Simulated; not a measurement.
SiO2: several calculations on one system

### Relaxation

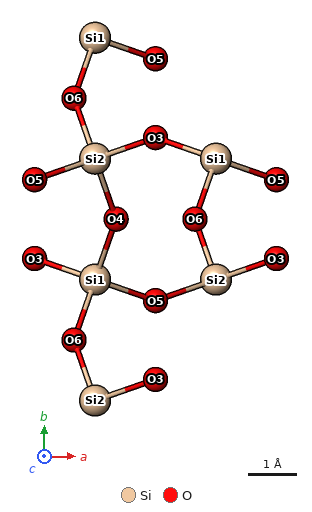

This is the input geometry for a relaxation of solid SiO$_{2}$ (set up in I-42d). A ball-and-stick model of the atoms within 4.2 Å of the atom that moves most (axes of the conventional cell (2 times the calculation's cell)), seen along the c axis. Lengths and directions refer to the drawn axes.

Case: volume × 1.06, shape and atoms relaxed.

Theory: DFT r2SCAN, scalar-relativistic, plane waves, PAW.

The input:
```yaml
crystal:
  lattice:
    - [-2.530677826, 2.530677826, 3.7018166888]
    - [2.530677826, -2.530677826, 3.7018166888]
    - [2.530677826, 2.530677826, -3.7018166888]
  atoms:
    - { symbol: Si, position: [0.0, 0.0, 0.0] }
    - { symbol: Si, position: [0.75, 0.25, 0.5] }
    - { symbol: O, position: [0.9620317898, 0.625, 0.8370317898] }
    - { symbol: O, position: [0.375, 0.2120317898, 0.3370317898] }
    - { symbol: O, position: [0.7879682102, 0.125, 0.1629682102] }
    - { symbol: O, position: [0.875, 0.0379682102, 0.6629682102] }
basis:
  ecutwfc: 500
kpoints:
  mp_grid: { grid: [8, 8, 8] }
hamiltonian:
  xc: r2scan
scf:
  occupations: { method: gaussian, width: 0.02 }
output:
  forces: true
  stress: true
  eigenvalues: true
relax:
  adjacent_minimum: "off"
  f_tol: 0.01
  max_steps: 30
  cell: { stress_tol: 0.1, fix: [volume] }
```

Run as
```bash
dft run input.yaml --threads 1 --pin off --max-ram 2560MiB --backend cpu --events-out ev --progress --plain --runs-dir out
```

**What does the optimiser find from here?**

After 3 accepted moves (4 points after the start) the energy has fallen by 5.6 meV per atom. The largest force component goes from 0.28 to 0.00057 eV/Å. The pressure goes from −5.12 to −1.25 GPa. The SCF was repeated once at an unchanged geometry on a basis and grid sized afresh for the cell, which shifted the energy by less than 0.05 meV per atom at most. The largest moves relative to the cell, 0.062 Å, are those of O3, O4, O5 and O6. O4 goes along −a. Si stays in place. The drawn cell changes at constant volume: a = b 5.061 → 5.077 Å (+0.3 %), c 7.404 → 7.359 Å (−0.6 %). Among the contacts that change: Si1–O3 1.628 → 1.613 Å. Among the angles between lasting bonds that change: Si1–O6–Si2 148.6° → 152.8°. The space group stays I-42d (No. 122). The run took 120 s on 1 thread of Intel(R) Xeon(R) Platinum 8259CL CPU @ 2.50GHz (Skylake/Cascade Lake), with other jobs on the host, peak memory 0.69 GiB.

After the run, drawn alike:

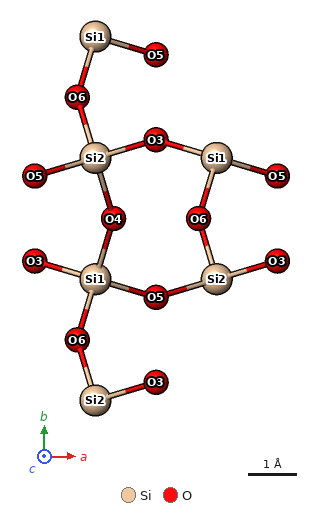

### Relaxation

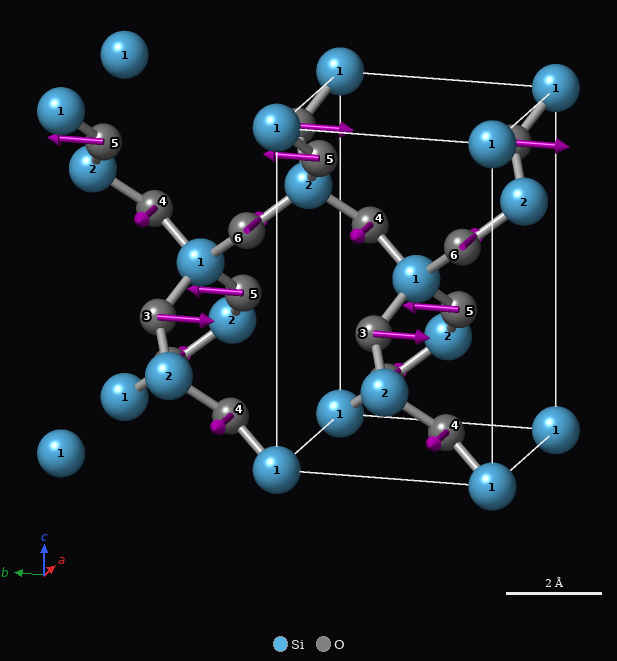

This is a relaxation of crystalline SiO2 (set up in I-42d). The starting structure is drawn; purple arrows show the displacements (the part carried along by the change of the cell is left out), magnified 10 times.

Style: ball-and-stick. Shown: the conventional cell (2 times the calculation's cell), repeated 1 × 2 × 1 with one cell outlined, from a free direction. Lengths and directions refer to the drawn axes.

Method: DFT r2SCAN, scalar-relativistic, plane waves, PAW.

Input file:
```yaml
crystal:
  lattice:
    - [-2.37405, 2.37405, 3.744]
    - [2.37405, -2.37405, 3.744]
    - [2.37405, 2.37405, -3.744]
  atoms:
    - { symbol: Si, position: [0.0, 0.0, 0.0] }
    - { symbol: Si, position: [0.75, 0.25, 0.5] }
    - { symbol: O, position: [0.99838, 0.625, 0.87338] }
    - { symbol: O, position: [0.375, 0.24838, 0.37338] }
    - { symbol: O, position: [0.75162, 0.125, 0.12662] }
    - { symbol: O, position: [0.875, 0.00162, 0.62662] }
basis:
  ecutwfc: 500
kpoints:
  mp_grid: { grid: [8, 8, 8] }
hamiltonian:
  xc: r2scan
scf:
  occupations: { method: gaussian, width: 0.02 }
output:
  forces: true
  stress: true
  eigenvalues: true
relax:
  adjacent_minimum: "off"
  f_tol: 0.005
  max_steps: 80
  cell: { stress_tol: 0.05 }
```

Launched with:
```bash
dft run input.yaml --threads 1 --pin off --max-ram 2560MiB --backend cpu --events-out ev --progress --plain --runs-dir out
```

### Atoms of which element are displaced furthest, and by how much?

Oxygen: up to 0.12 Å, against 0.00 Å for silicon.

### Describe the change and its energy.

The energy falls by 46.8 meV per cell of the calculation in 5 accepted moves (6 points after the start). Largest force component: 0.19 eV/Å at the start, 0.00062 eV/Å at the end. The pressure goes from −1.32 to 0.00 GPa. The SCF was repeated once at an unchanged geometry on a basis and grid sized afresh for the cell, which shifted the energy by 1.3 meV per cell of the calculation at most. The largest moves relative to the cell, 0.12 Å, are those of O3, O4, O5 and O6. O6 goes along +a. Si stays in place. Cell: a = b 4.748 → 4.946 Å (+4.2 %), c 7.488 → 7.313 Å (−2.3 %). Volume +6.0 %. Near-neighbour distances that change, for instance: Si1–O3 1.621 → 1.613 Å. Bond angles that change, for instance: Si1–O6–Si2 137.6° → 145.0°. The space group stays I-42d (No. 122). The run took 2.6 min on 1 thread of Intel(R) Xeon(R) Platinum 8259CL CPU @ 2.50GHz (Skylake/Cascade Lake), on a shared host, peak memory 0.69 GiB.

### A change

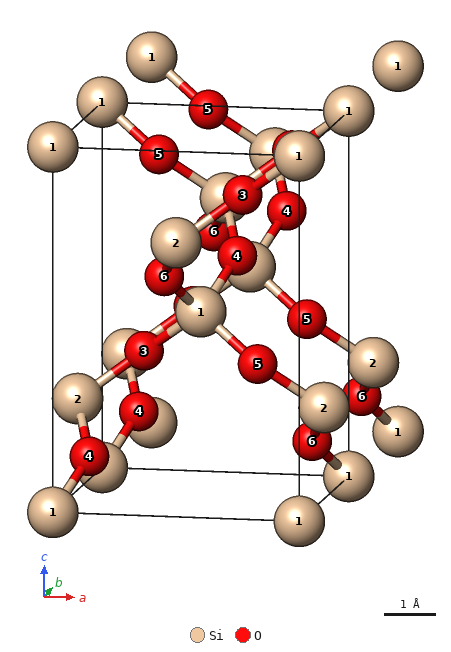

Reference structure: a crystal of SiO₂ (set up in I-42d). The picture is a ball-and-stick view of the conventional cell (2 times the calculation's cell), repeated 1 × 2 × 1 with one cell outlined, seen slightly off an axis. Lengths and directions refer to the drawn axes.

The calculation used DFT r2SCAN, scalar-relativistic, plane waves, PAW. (plane-wave cutoff 500 eV; k-point mesh 8 × 8 × 8; occupations gaussian; smearing width 0.02 eV; no spin polarisation)

Change: The volume is changed by −3.0 %. The cell's shape and the atoms are relaxed at that volume.

Input
```yaml
crystal:
  lattice:
    - [-2.4482606454, 2.4482606454, 3.6194217717]
    - [2.4482606454, -2.4482606454, 3.6194217717]
    - [2.4482606454, 2.4482606454, -3.6194217717]
  atoms:
    - { symbol: Si, position: [0.0, 0.0, 0.0] }
    - { symbol: Si, position: [0.75, 0.25, 0.5] }
    - { symbol: O, position: [0.9731664815, 0.625, 0.8481664815] }
    - { symbol: O, position: [0.375, 0.2231664815, 0.3481664815] }
    - { symbol: O, position: [0.7768335185, 0.125, 0.1518335185] }
    - { symbol: O, position: [0.875, 0.0268335185, 0.6518335185] }
basis:
  ecutwfc: 500
kpoints:
  mp_grid: { grid: [8, 8, 8] }
hamiltonian:
  xc: r2scan
scf:
  occupations: { method: gaussian, width: 0.02 }
output:
  forces: true
  stress: true
  eigenvalues: true
relax:
  adjacent_minimum: "off"
  f_tol: 0.01
  max_steps: 30
  cell: { stress_tol: 0.1, fix: [volume] }
```

Command:
```bash
dft run input.yaml --threads 1 --pin off --max-ram 2560MiB --backend cpu --events-out ev --progress --plain --runs-dir out
```

Question: What is the effect?

Answer: The energy rises by 1.0 meV per atom. The pressure goes from 0.0 to 0.8 GPa. The volume changes by −3.0 %, with a = b 4.946 → 4.876 Å (−1.4 %), c 7.313 → 7.300 Å (−0.2 %). The largest moves relative to the cell, 0.051 Å, are those of O3, O4, O5 and O6. O3 goes along +b. Si stays in place. The space group stays I-42d (No. 122).

The changed structure in the same view:

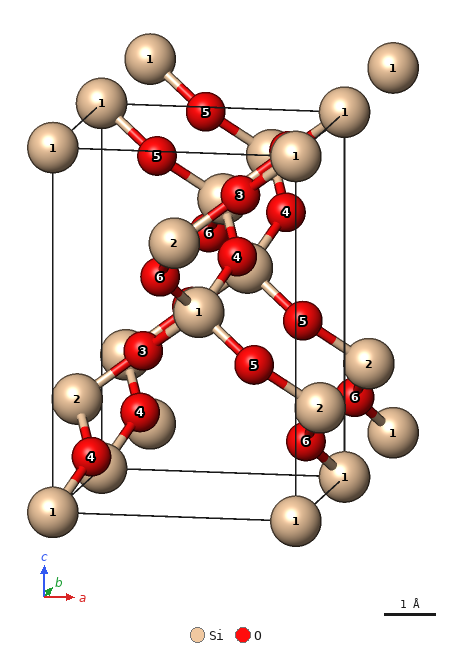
